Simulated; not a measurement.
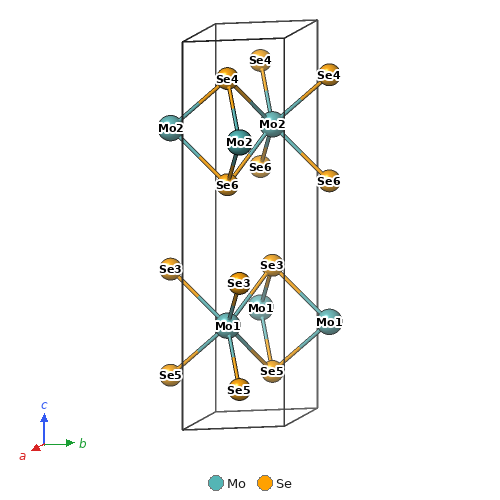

The system is MoSe₂ (P6_3/mmc, No. 194; 6 atoms in the cell); the picture shows the reference structure. 
- The energy is mapped over a free internal coordinate and the cell.
- First axis: shift of Se3 along [0 0 1] of the conventional cell, Cartesian (0 0 1), its symmetry partners moved as symmetry demands (measured in the relaxed cell). Second axis: c/a of the conventional cell at fixed volume.
- Nothing is relaxed (all other coordinates fixed).
- The scan uses a 7 × 7 grid.
- Points are written as (first, second).
- Energies: meV/atom, counted from the lowest grid point.
- The band gap closes in part of the range.
- All numbers below come from DFT LDA+D3(BJ), scalar-relativistic, plane waves, PAW. Settings: cutoff 420 eV, k-mesh 12×12×4 in the order of the run's cell vectors, gaussian smearing 0.05 eV, no spin polarisation.

Its coordinates:

```
CELL_PARAMETERS angstrom
3.20383 0.00000 0.00000
-1.60192 2.77460 0.00000
0.00000 0.00000 12.16372
ATOMIC_POSITIONS crystal
Mo 0.66667 0.33333 0.25000
Mo 0.33333 0.66667 0.75000
Se 0.33333 0.66667 0.38670
Se 0.66667 0.33333 0.88670
Se 0.33333 0.66667 0.11330
Se 0.66667 0.33333 0.61330
```

Range: shift of Se3 along [0 0 1] of the conventional cell, Cartesian (0 0 1), its symmetry partners moved as symmetry demands (measured in the relaxed cell) from −0.298 to 0.298 Å; c/a of the conventional cell at fixed volume from 3.037 to 4.556.

What will the energy surface look like?

Answer. The lowest grid point is at (0.000 Å, 3.797). No other kind of well shows on this grid. The highest grid point, (−0.298 Å, 3.037), lies 1255 meV/atom above the lowest. Round the minimum the valley is somewhat tilted: raising the first coordinate shifts the best value of the second coordinate downwards (coupling k₁₂/√(k₁₁k₂₂) about 0.5).

```csv
"second ↓, first →",−0.298,−0.199,−0.099,0.000,0.099,0.199,0.298
4.556,478,220,157,237,410,638,885
4.303,515,199,80,111,254,471,731
4.050,595,222,48,29,131,324,579
3.797,716,296,68,0,59,220,460
3.543,861,419,149,33,51,179,400
3.290,1045,583,289,140,122,220,423
3.037,1255,809,501,333,290,366,551
```

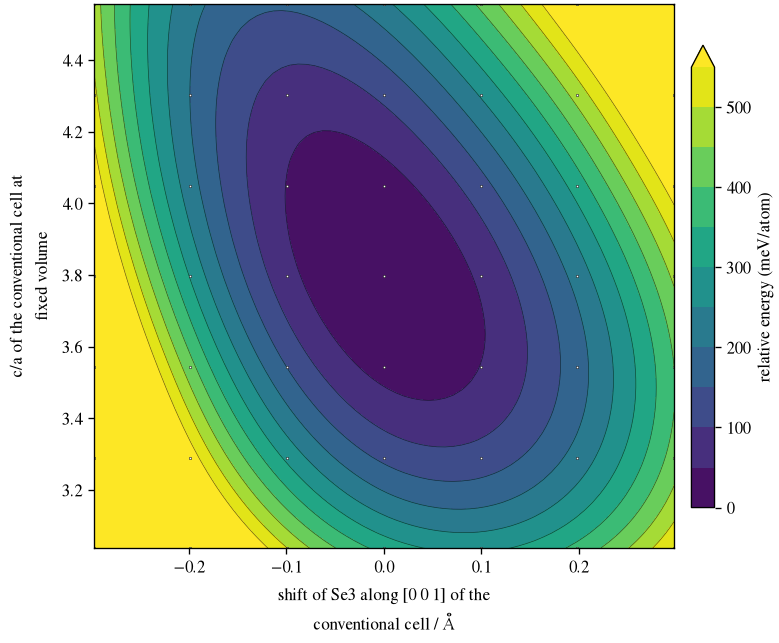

Drawn: filled contours, dots at the grid points, one colour for all values above the top of the scale. Between grid points the surface is interpolated.

Each point was launched as `dft run input.yaml --threads 2 --pin off --max-ram 4096MiB --backend cpu --events-out ev --progress --plain --runs-dir out`. Time for the 49 points that were run: 16 min on 2 threads of Arm Neoverse N1, with other jobs on the host.

PAW datasets: the set soft_1.
